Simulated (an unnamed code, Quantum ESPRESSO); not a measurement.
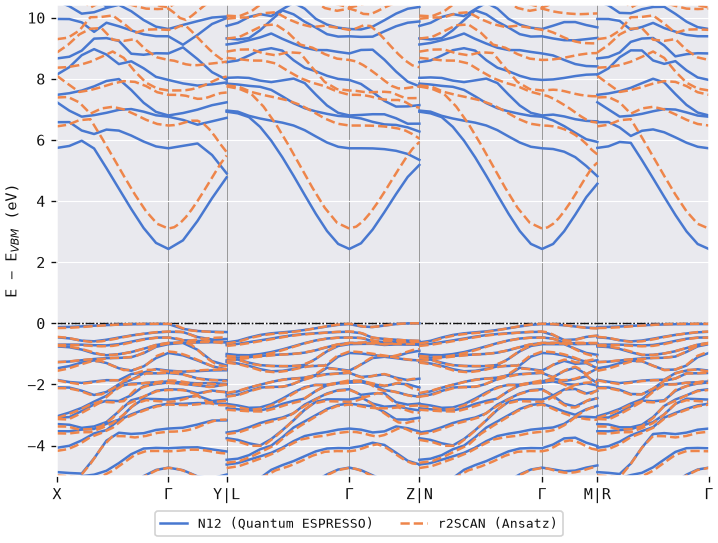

Band structures of Ga2O3, space group C2/m (No. 12), 10 atoms in the primitive cell (a = 6.29 Å, b = 6.29 Å, c = 5.80 Å, α = 103.41°, β = 103.41°, γ = 27.93°), by two methods on the same cell. Each is counted from its own valence-band top.

How do the methods compare?

Answer. N12 (Quantum ESPRESSO) gives a gap of 2.43 eV along the path and r2SCAN (unnamed code) gives a gap of 3.10 eV along the path.

Settings. N12 (Quantum ESPRESSO): PseudoDojo 0.4.1 SR PBE standard, no spin polarisation, no spin-orbit coupling, 6×6×4 k mesh, 1143 eV cutoff, Fermi-Dirac smearing of 0.05 eV (Quantum ESPRESSO 7.5). r2SCAN (unnamed code): unnamed-code PAW, no spin polarisation, no spin-orbit coupling, 9×9×5 k mesh, 500 eV cutoff, Fermi-Dirac smearing of 0.05 eV (unnamed code).

In reduced coordinates of the cell that was run, X is (0, 0.5, 0), Y is (0, 0, −0.5), L is (0, 0.5, −0.5), Z is (−0.5, −0.5, 0.5), N is (−0.5, 0, 0.5), M is (−0.5, −0.5, 0) and R is (−0.5, 0, 0). The two runs differ in program as well. LDA, GGA and most meta-GGA functionals understate gaps. r2SCAN (unnamed code): the PAW data sets were made with another functional. N12 (Quantum ESPRESSO): the potentials were made for another functional.

Wall-clock times with 10 atoms in the input: r2SCAN band structure in the unnamed code, 73 s on 2 threads of Arm Neoverse V2. The hosts were shared, and the unnamed code was a development build.
